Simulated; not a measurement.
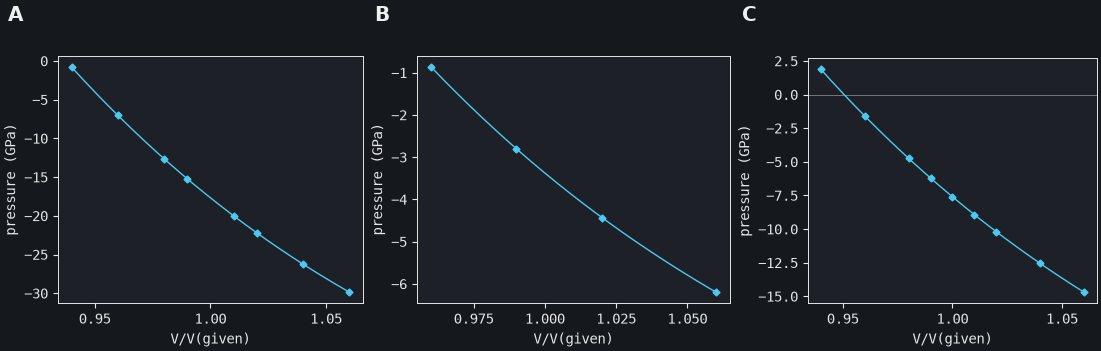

Each panel shows the pressure against V/V(given) for one of these solids: MgB₂, P6/mmm (No. 191), 9.7 Å³/atom; W, Fm-3m (No. 225), 16.7 Å³/atom; ZnSe, F-43m (No. 216), 22.8 Å³/atom.

Calculation: periodic Kohn-Sham DFT of a crystal at fixed atoms, scaled to the stated factor times the given cell; pressure positive in compression, energy less spherical unpolarised free atoms. Level: LDA.

Match the panels to the solids.

Answer. A is W (pressure from −29.9 GPa to −0.8 GPa); B is ZnSe (pressure from −6.195 GPa to −0.863 GPa); C is MgB₂ (pressure from −14.7 GPa to 1.9 GPa).

For MgB₂, limits of the calculation: PAW files made with PBE; no gap: field gradients move with the k mesh; the atomic fractions, and in a volume scan the shape, are frozen while scaling, which makes layered, chain and framework solids too stiff.

For W, limits of the calculation: no spin-orbit coupling on heavy atoms; the volumes run don't bracket the minimum of the energy, so any equilibrium value is extrapolated.

For ZnSe, limits of the calculation: the volumes run don't bracket the minimum of the energy, so any equilibrium value is extrapolated.

Timing: 21 timed runs behind this took 1.8 to 16 s of wall time each (median 4.6 s), on one thread of Intel Xeon 6975P-C (Granite Rapids) or Intel Xeon Platinum 8488C (Sapphire Rapids). Launch command of the longest: `dft run input.yaml --threads 1 --pin off --max-ram 6144MiB --backend cpu --events-out ev --progress --plain --runs-dir out`. The hosts were shared, and the program was a development build.
